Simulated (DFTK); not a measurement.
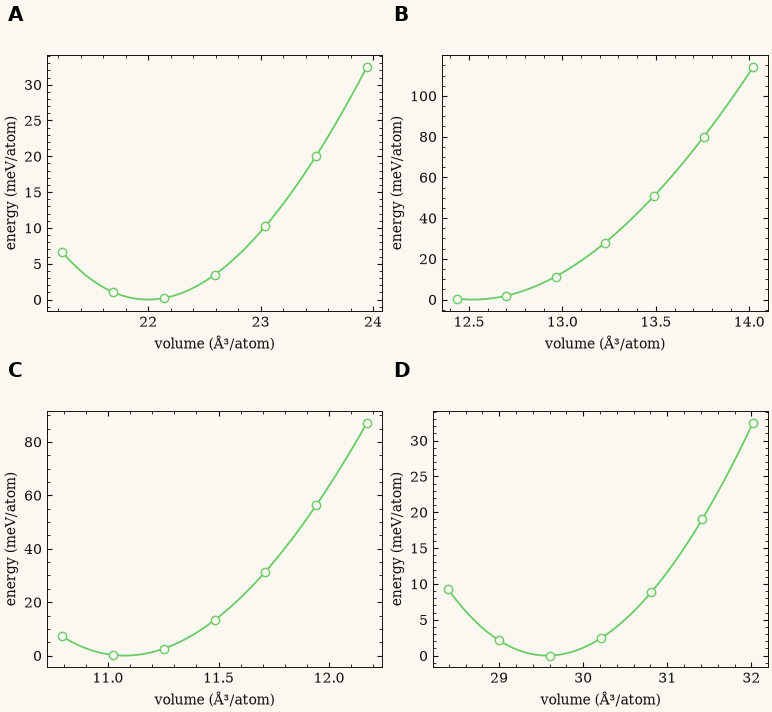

Each panel shows the energy against volume for one of these solids: GaAs, F-43m (No. 216); HfN, Fm-3m (No. 225); Sb, R-3m (No. 166); ZrC, Fm-3m (No. 225).

Method: plane-wave DFT, no spin polarisation; energies at scaled volumes of the given cell, shape and fractions fixed, counted from the fit's minimum, third-order Birch-Murnaghan fit (DFTK 0.8.2). Level: LDA.

Match the panels to the solids.

A is GaAs (energy from 0.17 meV/atom to 32.48 meV/atom, V0 22 Å³/atom, B0 73.9 GPa); B is ZrC (energy from 0 meV/atom to 114 meV/atom, V0 12.52 Å³/atom, B0 247 GPa); C is HfN (energy from 0.23 meV/atom to 87.10 meV/atom, V0 11.08 Å³/atom, B0 304 GPa); D is Sb (energy from 0.01 meV/atom to 32.46 meV/atom, V0 29.57 Å³/atom, B0 58.7 GPa).

For Sb, limits of the calculation: the atomic fractions, and in a volume scan the shape, are frozen while scaling, which makes layered, chain and framework solids too stiff.

Timing: 4 timed runs behind this (LDA equation of state; inputs of 2 atoms) took 4.1 to 21 min of wall time each, on one thread of various AMD EPYC and Intel Xeon processors. Launch command: `julia --threads=1 run.jl`. The hosts were shared with other jobs, which can slow a run.
